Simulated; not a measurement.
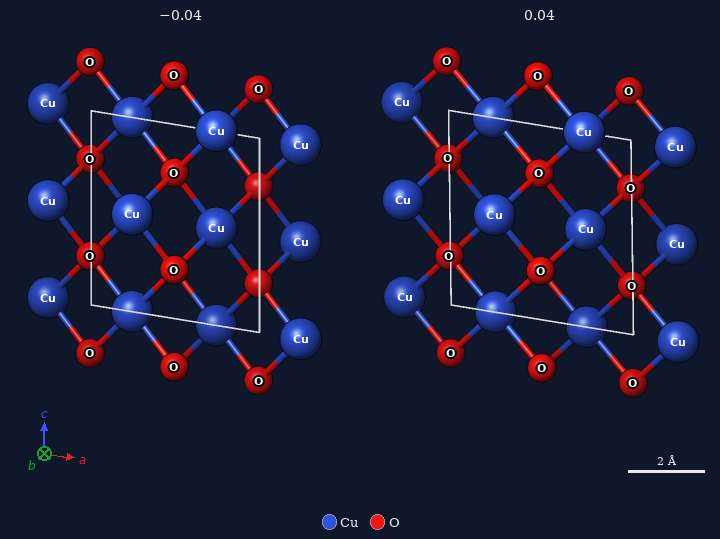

Solid CuO (set up in Cc), held at several strains, with the atoms relaxed (per unit of the tabulated number the cell is strained by 1.0 along a, 1.0 along b). The picture shows the first and the last member. The picture is a ball-and-stick view of the conventional cell (2 times the calculation's cell), seen along the b axis. Lengths and directions refer to the drawn axes.

Computed with an electronic-structure code: PBE, built-in PAW. (plane-wave cutoff 420 eV; k-point mesh 8 × 8 × 5; occupations fermi-dirac; smearing width 0.05 eV; no spin polarisation; atoms relaxed in a fixed cell; force threshold 0.01 eV/Å)

```csv
strain,energy (meV/atom)
−0.04,70.80
−0.02,25.91
−0.01,?
0,0.00
0.01,−6.57
0.02,−9.34
0.04,−4.34
```

Fill in the missing row.

Answer. A parabola through three neighbouring rows (−0.02, 0, 0.01) gives, with Lagrange weights, (0.3333)(25.91) + (1.0000)(0.00) + (−0.3333)(−6.57) = 10.83 meV/atom. The calculation gives 10.72 meV/atom. The estimate is 0.11 meV/atom too high. The lowest tabulated energy lies at 0.02, so the unstrained cell isn't a minimum along this strain at this level. From the first member to the last: Cu–O 1.922 → 2.042 Å, Cu–O 1.900 → 1.940 Å.

The whole series:

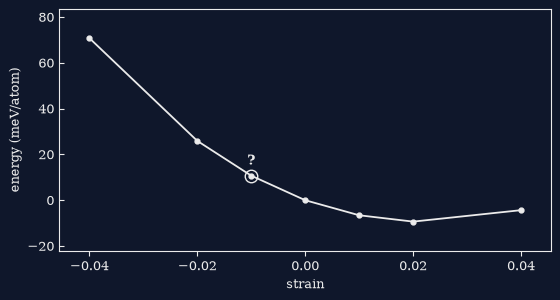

Run times: 7 timed runs behind this (PBE relaxation; inputs of 4 atoms) took 11 to 16 s of wall time each (median 12 s), on 2 threads of Intel Xeon 6975P-C (Granite Rapids). Launch command: `dft run input.yaml --threads 2 --pin off --max-ram 5632MiB --backend cpu --events-out ev --progress --plain --runs-dir out`. The hosts were shared with other jobs. The program was a development build.
